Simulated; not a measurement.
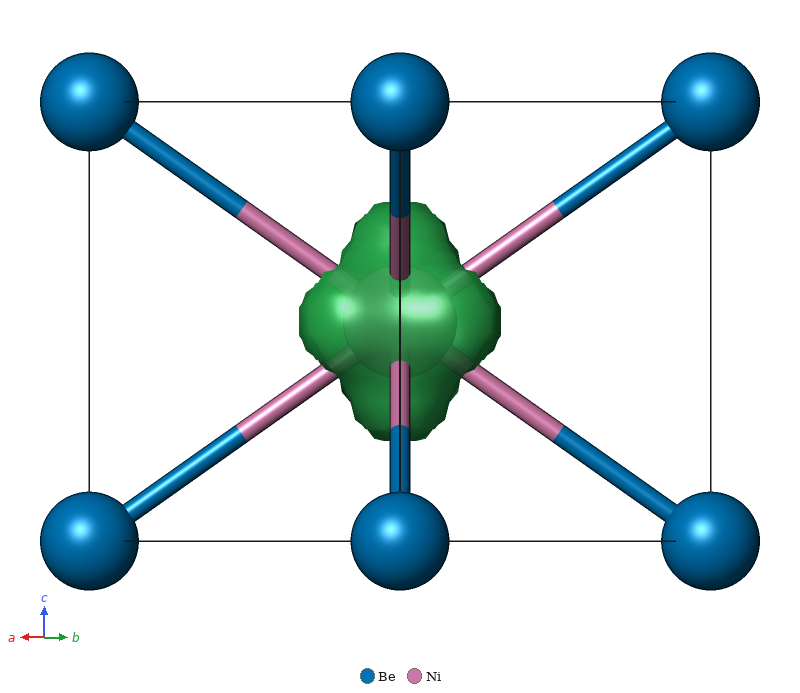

*BeNi. Density of the Kohn–Sham states from −0.25 to +0.25 eV about the Fermi level (the states at the Fermi level), scaled to one electron a cell: green surface at 0.2 1/Å³, in the conventional cell seen along [110].*

Space group Pm-3m; the calculation finds a residual pressure of about 5 GPa at this fixed cell; computed without spin polarisation. The cell comes from a database of computed structures, not from a measurement.

Method: DFT PBE, scalar-relativistic, plane waves, PAW.

Core electrons are frozen (PAW), so the fields are smoothed inside the atomic spheres.

```
CELL_PARAMETERS angstrom
2.58700 0.00000 0.00000
0.00000 2.58700 0.00000
0.00000 0.00000 2.58700
ATOMIC_POSITIONS crystal
Be 0.00000 0.00000 0.00000
Ni 0.50000 0.50000 0.50000
```

Question: What is the character of these states?

Answer: Löwdin projections on the PAW files' atomic orbitals give Ni 3d (75 %) and Ni 4s (20 %).
- In space (atomic cells sized by Bader volumes) the density divides as Ni about 95 % and Be little.
- It nearly vanishes midway along the shortest Ni–Ni contact.
- Little of the density lies between the atoms' surroundings.

Run times: of two timed runs behind this (inputs of 2 atoms), the shorter took 3.9 s of wall time and the longer 22 s, on one thread of Arm Neoverse N1. Launch command: `dft run input.yaml --threads 1 --pin off --max-ram 2560MiB --backend cpu --events-out ev --progress --plain --runs-dir out`. The hosts were shared, and the program was a development build.
